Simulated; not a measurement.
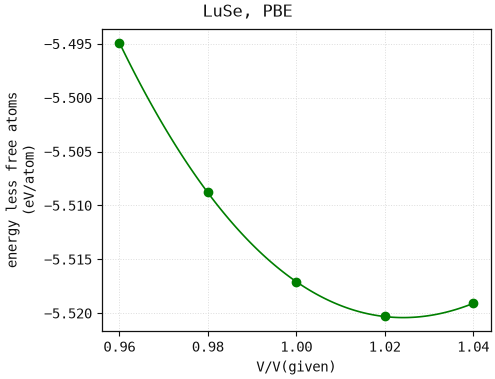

The figure shows the energy less free atoms against V/V(given) for LuSe, space group Fm-3m (No. 225).

The given structure:
```xyz
2
Lattice="0.0000 2.7973 2.7973 2.7973 0.0000 2.7973 2.7973 2.7973 0.0000" Properties=species:S:1:pos:R:3 pbc="T T T"
Lu    0.0000    0.0000    0.0000
Se    2.7973    2.7973    2.7973
```

How it was computed, with an electronic-structure code: periodic Kohn-Sham DFT of a crystal at fixed atoms, scaled to the stated factor times the given cell; pressure positive in compression, energy less spherical unpolarised free atoms. Level: PBE.

- method: all-electron LAPW
- relativity: scalar
- k mesh: 10×10×10
- occupations: Fermi–Dirac
- smearing width: 0.05 eV
- basis error target: 0.5 (meV/atom)
- nucleus: Gaussian

V(given) is 21.89 Å³/atom.

From this curve and the settings, what does the calculation give for the pressure at the same points?

The pressure falls from 6.176 GPa at V/V(given) 0.96 to −1.202 GPa at 1.04, and changes sign near 1.02.

```
V/V(given)  pressure (GPa)
      0.96           6.176
      0.98           4.017
      1.00           2.075
      1.02           0.346
      1.04          -1.202
```

Note: no spin-orbit coupling on heavy atoms.

Run times: 5 timed runs behind this (inputs of 2 atoms) took 13 to 19 s of wall time each (median 14 s), on one thread (processor not recorded). The program was a development build.
